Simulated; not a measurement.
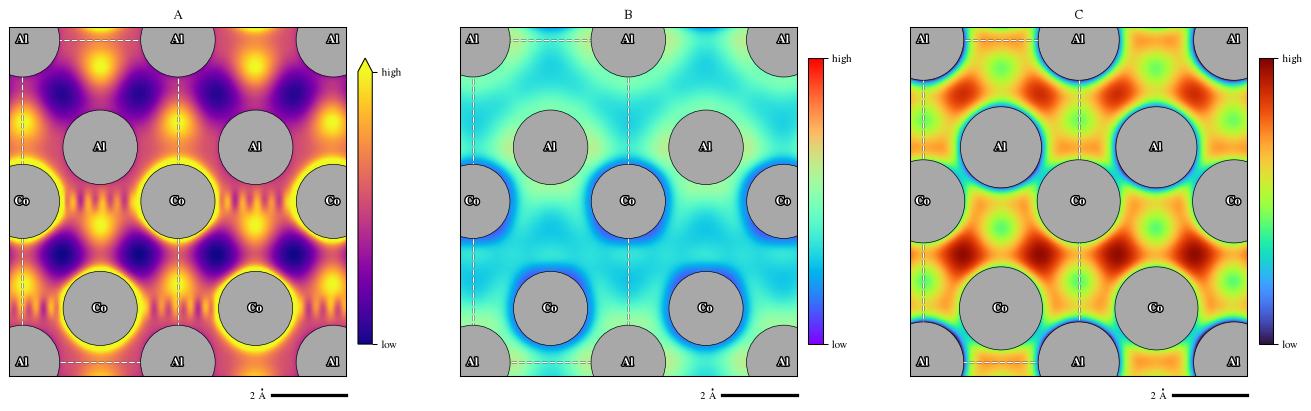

AlCo₃: 3 fields on the (110) plane of the conventional cell, with unlabelled colour scales. Grey discs cover the atomic cores.

Space group P6₃/mmc; a cell that goes back to a database of computed crystals (as listed there, or changed since), not necessarily the ambient phase; spin-polarised.

These are results of an electronic-structure code, DFT r2SCAN, scalar-relativistic, plane waves, PAW, not measurements.

Match the panels to the quantities (electron localisation function, electrostatic potential energy of an electron and valence pseudo-density).

Panel A: valence pseudo-density. Panel B: electron localisation function. Panel C: electrostatic potential energy of an electron (low next to the atoms, rising into the space between them). From the grid: Al–Co (2.54 Å): ρ at the midpoint is about 0.29 e/Å³; the ELF is about 0.40 at the midpoint.
